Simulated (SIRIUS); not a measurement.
**A series of single points on LiO**

System: LiO (2 atoms in the cell).
Method: Kohn-Sham DFT of a periodic cell, PBEsol, dojo-sr-pbesol-0.4.1-standard, no spin polarisation (SIRIUS 7.10.0).

The 7 runs differ only in the geometry, by an even scaling of the cell at fixed fractional positions. The structure derives from a Materials Project entry.

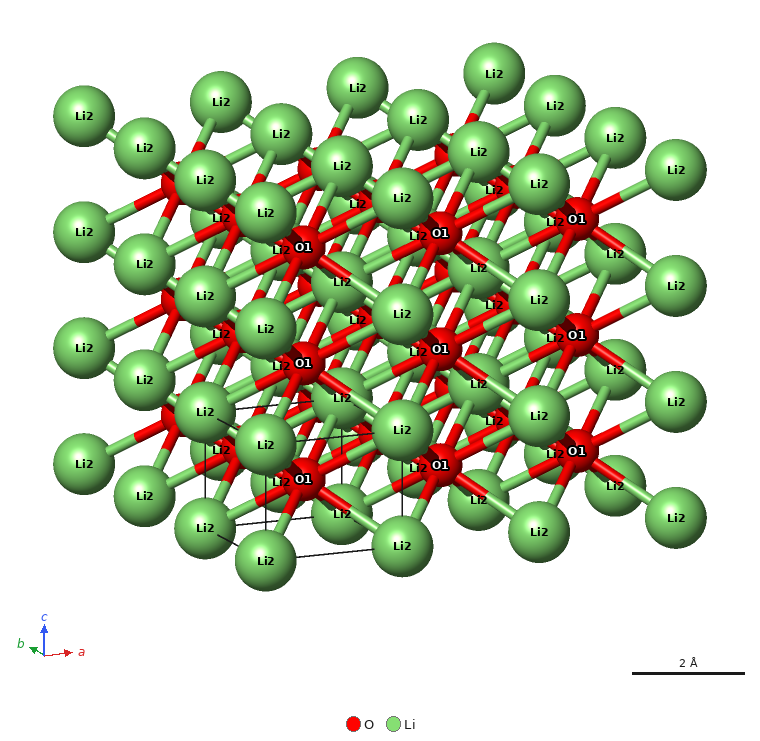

Figure 1. The structure of run 4 (ball-and-stick view of the cell of the calculation, repeated 3 × 3 × 3, seen slightly off an axis; atoms are numbered from 1 in the order of the input). An atom can appear more than once, as a periodic image.

**Input of run 4**
```
{
  "control": {
    "processing_unit": "cpu",
    "verbosity": 2,
    "num_bands_to_print": 11,
    "print_forces": true,
    "print_stress": true
  },
  "parameters": {
    "electronic_structure_method": "pseudopotential",
    "xc_functionals": ["XC_GGA_X_PBE_SOL", "XC_GGA_C_PBE_SOL"],
    "gk_cutoff": 9.2,
    "pw_cutoff": 18.4,
    "ngridk": [10, 10, 12],
    "shiftk": [0, 0, 0],
    "smearing": "fermi_dirac",
    "smearing_width": 0.0018374661,
    "num_bands": 11,
    "num_mag_dims": 0,
    "num_dft_iter": 100,
    "energy_tol": 1e-08,
    "density_tol": 1e-06
  },
  "iterative_solver": {
    "type": "davidson",
    "min_tolerance": 1e-09,
    "tolerance_scale": [0.1, 0.25]
  },
  "mixer": {
    "type": "anderson",
    "beta": 0.7,
    "max_history": 8
  },
  "settings": {
    "tol_ne": 1e-10,
    "pseudo_grid_cutoff": 6.5
  },
  "unit_cell": {
    "lattice_vectors": [
      [5.048603652907, 0.0, 0.0],
      [0.0, 5.048603652907, 0.0],
      [0.0, 0.0, 4.028673110019]
    ],
    "atom_coordinate_units": "lattice",
    "atom_types": ["O", "Li"],
    "atom_files": {
      "Li": "Li.json",
      "O": "O.json"
    },
    "atoms": {
      "O": [
        [0.5, 0.5, 0.5]
      ],
      "Li": [
        [0.0, 0.0, 0.0]
      ]
    }
  }
}
```

Command:
```bash
upf_to_json Li.upf
upf_to_json O.upf
OMP_NUM_THREADS=1 sirius.scf --input=sirius.json --output=out.json --task=0
```

Lattice vectors (Å) and fractional positions of run 4:
```
   2.671606    0.000000    0.000000
   0.000000    2.671606    0.000000
   0.000000    0.000000    2.131882
O   0.500000  0.500000  0.500000
Li  0.000000  0.000000  0.000000
```

Run 6 has the same physical settings and fractional positions; its lattice vectors (Å) are:
```
   2.706763    0.000000    0.000000
   0.000000    2.706763    0.000000
   0.000000    0.000000    2.159936
```

**Results, with one run withheld**

| run | volume per atom (Å³) | free energy per atom, from the lowest run given (meV) | pressure (GPa) |
| --- | --- | --- | --- |
| 1 | 7.152 | 0.00 | −0.02 |
| 2 | 7.304 | 1.00 | −2.15 |
| 3 | 7.456 | 3.92 | −4.05 |
| 4 | 7.608 | 8.56 | −5.76 |
| 5 | 7.760 | 14.73 | −7.29 |
| 6 | 7.912 | ? | ? |
| 7 | 8.065 | 31.05 | −9.88 |

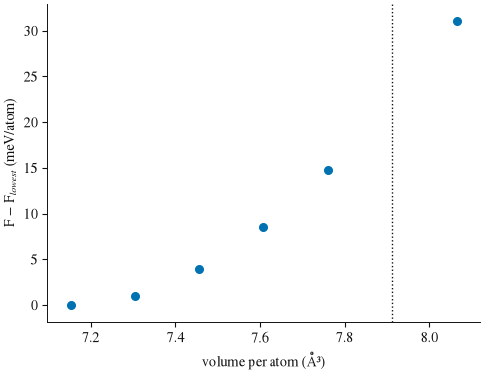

Figure 2. Free energy per atom of the runs given; the dotted line marks run 6.

Fit the runs given and predict run 6.

A cubic polynomial in V^(−2/3) (the Birch–Murnaghan form), fitted to the 6 runs given, misses them by under 0.01 meV per atom. With x = V^(−2/3) − 0.25989 Å⁻², it reads F = 6.5286 − 1379.6 x + 72242 x² + 68568 x³ (meV per atom). At run 6 it gives 22.25 meV per atom, and the run itself gives 22.27. The slope of the fit gives a pressure −dF/dV of −8.59 GPa there, and the run prints −8.65 GPa. The two needn't agree exactly: the fit is approximate, and the printed stress carries an error of its own. The fit has its minimum at 7.155 Å³ per atom, where V d²F/dV² gives 107 GPa. Cell shape and fractional positions are held, so this is the stiffness under even scaling; the relaxed bulk modulus wasn't computed.

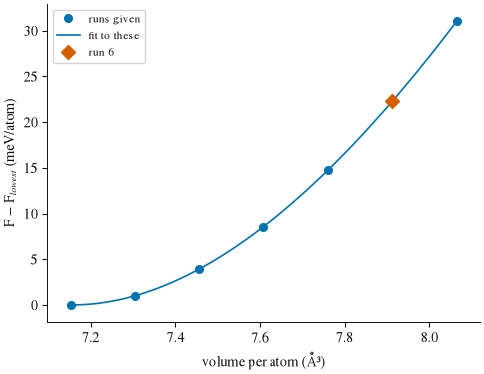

Figure 3. The fit and the withheld run.

**Some lines of the output (run 6)**
```
[...]
[find] Efermi                         :       0.14389878
[find] Total energy                   :     -23.63374284 (Ha),     -47.26748568 (Ry)
[find] Free energy (E-TS)             :     -23.63412013 (Ha),     -47.26824025 (Ry)
[find] Efermi                         :       0.14402001
[find] Total energy                   :     -23.63374272 (Ha),     -47.26748543 (Ry)
[find] Free energy (E-TS)             :     -23.63412013 (Ha),     -47.26824027 (Ry)
[find] Efermi                         :       0.14399218
[find] Total energy                   :     -23.63374274 (Ha),     -47.26748549 (Ry)
[find] Free energy (E-TS)             :     -23.63412014 (Ha),     -47.26824027 (Ry)
[find] Efermi                         :       0.14399710
[find] Total energy                   :     -23.63374274 (Ha),     -47.26748548 (Ry)
[find] Efermi                         :       0.14399680
[find] Efermi                         :       0.14399715
[find] Efermi                         :       0.14399713
```

Notes: The cell holds an odd number of electrons but the run has no spin polarisation.

Cost: 7 timed runs behind this (PBEsol single point; inputs of 2 atoms) took 22 to 32 s of wall time each (median 24 s), on one thread of Arm Neoverse V2. The hosts were shared with other jobs.
